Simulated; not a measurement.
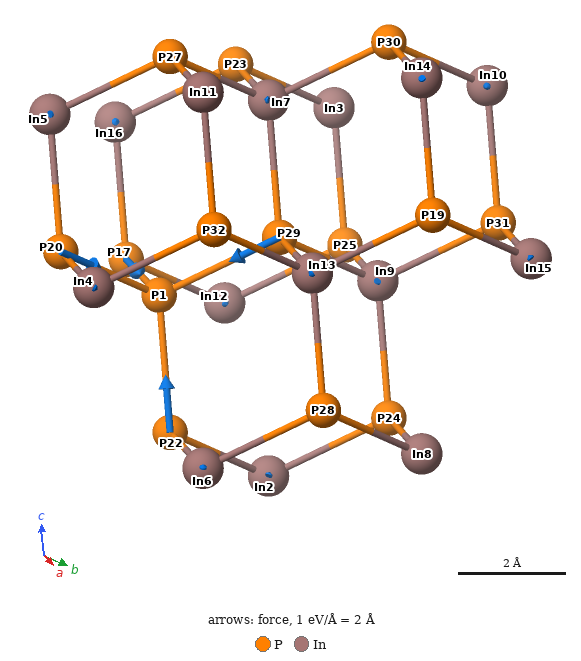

Starting geometry of a defect cell of composition In₁₅P₁₇ with the computed forces as blue arrows. Style: ball-and-stick. Shown: the atoms within 5.8 Å of the atom that moves most (axes of the cell of the calculation), slightly off an axis.

Case: P on a In site (a), charge +0, atoms relaxed at the host's cell.

The calculation used DFT PBE, scalar-relativistic, plane waves, PAW. (plane-wave cutoff 420 eV; k-point mesh 2 × 2 × 2; occupations gaussian; smearing width 0.02 eV; mesh shifted by (0.5, 0.5, 0.5); no spin polarisation; atoms relaxed in a fixed cell; force threshold 0.025 eV/Å; at most 45 steps)

Is this structure relaxed? If not, where do the atoms go?

Answer. It isn't relaxed: the largest force vector, on P atoms, is 0.55 eV/Å. The atoms end up moving mostly along the starting forces (cosine between the two patterns 0.92). After 3 geometry steps the energy has fallen by 0.120 eV per cell of the calculation. The largest force component goes from 0.32 to 0.001 eV/Å. The largest moves, 0.10 Å, are those of P17, P20, P22 and P29. P29 goes along [−1 −1 −1]. By element the largest moves are P 0.10 Å, In 0.03 Å. The cell stays as it was. Near-neighbour distances that change, for instance: P1–P17 2.581 → 2.476 Å, In10–P17 2.581 → 2.599 Å, In11–P27 2.581 → 2.587 Å. Cost: 53 s on 4 threads of Arm Neoverse V2, with other jobs on the host, peak memory 1.7 GiB.
